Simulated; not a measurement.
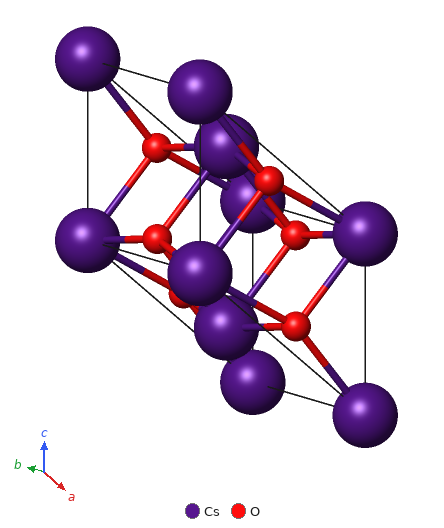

An orthographic ball-and-stick view of the structure, slightly off an axis. The lines enclose the conventional unit cell; boundary atoms appear with their images.

Cell constants: a = 6.40 Å, b = 6.27 Å, c = 4.80 Å, α = 90.00°, β = 130.10°, γ = 90.00°.

### Which compound is drawn?

CsO$_{2}$. The cell holds 2 Cs, 4 O, counting shared atoms by their share.

### To which lattice type does it belong?

Base-centred monoclinic.

### Space group?

C2/m (No. 12), with Cs on 2a and O on 4i.

### Describe the bonded network.

With all bonds counted the structure is a three-dimensional framework. Leaving out the bonds to Cs, what remains is separate O2 groups.

Provenance: a structure as deposited in the Crystallography Open Database. The cell was then strained or its atoms displaced on purpose. An electronic-structure calculation with the program was run on it.

At this level of theory the run's own cell isn't at rest (compressed, at 6 GPa and force components up to 8.8 eV/Å), so its distances can differ from those at equilibrium, the more so the softer the solid.

A run of the calculation behind this (3 atoms in its input) took 3 min of wall time on one thread of Arm Neoverse V1, with a peak memory of 2.5 GiB. Command: `dft run input.yaml --threads 1 --pin off --max-ram 4096MiB --backend cpu --events-out ev --progress --plain --runs-dir out`. The host was shared, so the time is rough. The program was a development build.
